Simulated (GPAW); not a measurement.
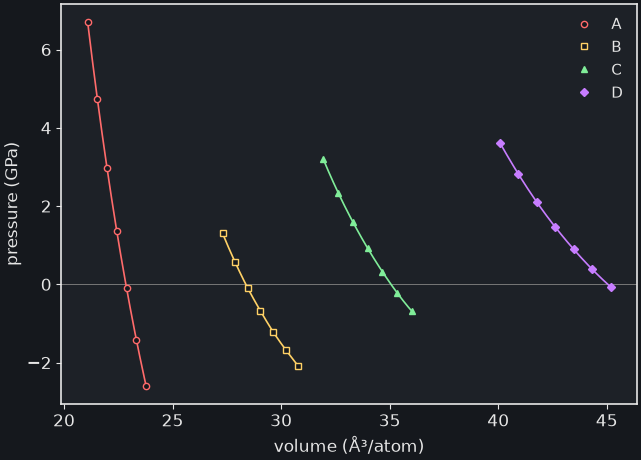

The figure shows the pressure against volume, with one curve for each element, for As, Br, Cl and I (all in space group Cmce (No. 64)). The labels are replaced by letters.

Computed with GPAW 26.7.0: PAW DFT in plane waves, on a grid or in atomic orbitals, no spin polarisation; energies at scaled volumes of the given cell, shape and fractions fixed, counted from the fit's minimum, third-order Birch-Murnaghan fit. Level: r2SCAN.

occupations Fermi–Dirac; smearing width 0.05 eV; potentials GPAW PAW data sets (gpaw data 1.2.1); wave cutoff 600 eV.

Q: Which letter stands for which compound?

A: A: As; B: Cl; C: Br; D: I.

Limits of the calculation: the fit and the printed pressures may not fully agree, or the minimum may lie near the end of the range; the atomic fractions, and in a volume scan the shape, are frozen while scaling, which makes layered, chain and framework solids too stiff.

Time and hardware: 4 timed runs behind this (r2SCAN equation of state; inputs of 4 atoms) took 5.1 to 13 min of wall time each, on 4 MPI ranks of various AMD EPYC, Arm Neoverse and Intel Xeon processors. The hosts were shared, so the times are rough.
